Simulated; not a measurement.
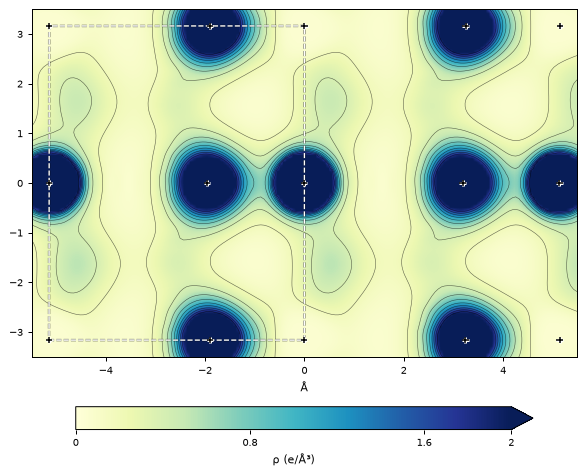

The valence pseudo-density on a plane through atoms (crosses mark nuclei in the plane).

Computed with DFT r2SCAN, scalar-relativistic, plane waves, PAW.

Candidates:
A. HfN, a = 3.14 Å, b = 3.14 Å, c = 5.43 Å, α = 90.00°, β = 90.00°, γ = 120.00°. Space group P6₃/mmc; a cell that goes back to a database of computed crystals (as listed there, or changed since), not necessarily the ambient phase.
B. AlGa₃N₄, a = 5.14 Å, b = 3.16 Å, c = 5.48 Å, α = 90.00°, β = 90.04°, γ = 90.00°. Space group Pm; a cell that goes back to a database of computed crystals (as listed there, or changed since), not necessarily the ambient phase.
C. Si, a = 6.65 Å, b = 6.65 Å, c = 3.84 Å, α = 90.00°, β = 90.00°, γ = 90.00°. Space group I4/mmm; a cell that goes back to a database of computed crystals (as listed there, or changed since), not necessarily the ambient phase.

### Which candidate gave the map?

Candidate B: AlGa₃N₄ on the (011) plane of the conventional cell, which holds Al, Ga and N. Al–N (1.90 Å): the density is about 0.7 e/Å³ at the midpoint. Ga–N (1.95 Å): ρ is about 0.77 e/Å³ halfway.

Wall-clock times: r2SCAN single point (2 runs, 4 atoms), 34 to 58 s each on one thread; r2SCAN cell relaxation (8 atoms), 2.4 min on 2 threads. They ran on Arm Neoverse V1 or Intel Xeon Platinum 8259CL (Skylake/Cascade Lake). Each time covers all that its run computed. The hosts were shared, so the times are rough. The program was a development build.
